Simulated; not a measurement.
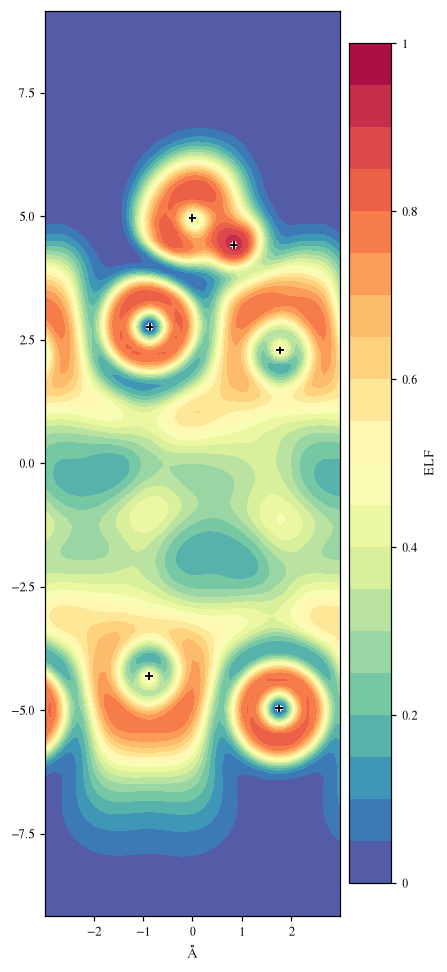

The electron localisation function on a plane through atoms (crosses mark nuclei in the plane).

These are results of DFT PBEsol, scalar-relativistic, plane waves, PAW, not measurements.

Candidates:
A. InAs (slab), a = 8.61 Å, b = 4.30 Å, c = 22.61 Å, α = 90.00°, β = 90.00°, γ = 90.00°. 
B. Ti₃PbO₇, a = 6.59 Å, b = 3.79 Å, c = 10.72 Å, α = 90.00°, β = 98.13°, γ = 90.00°. Space group P2₁/m; a cell that goes back to a database of computed crystals (as listed there, or changed since), not necessarily the ambient phase; computed without spin polarisation.
C. Zr₄Si₄HF (slab), a = 3.74 Å, b = 3.73 Å, c = 27.36 Å, α = 90.00°, β = 90.00°, γ = 90.00°. Relaxed with some atoms or directions held in place (force components of up to 0.9 eV/Å remain).

**Which candidate gave the map?**

Candidate C: Zr₄Si₄HF on the (110) plane of the calculation cell, a cut from vacuum to vacuum, which holds Zr, Si, F and H. F–H (1.00 Å): the ELF climbs to about 0.90 towards the hydrogen, as it does in any bond to H: an ordinary covalent bond to hydrogen. Zr–F (2.37 Å): the ELF peaks at about 0.80 in the valence shell of F, 0.6 Å from its nucleus, and drops to about 0.05 between the two atoms; no localised pair shows between them.

Wall-clock times: PBEsol relaxation (2 runs, 10 to 12 atoms), 79 s to 3.3 min each on 2 to 4 threads; PBEsol cell relaxation (22 atoms), 2.9 min on 4 threads. They ran on AMD EPYC 9R45 (Zen 5) or Intel Xeon 6975P-C (Granite Rapids). Each time covers all that its run computed. The hosts were shared, so the times are rough. The program was a development build.
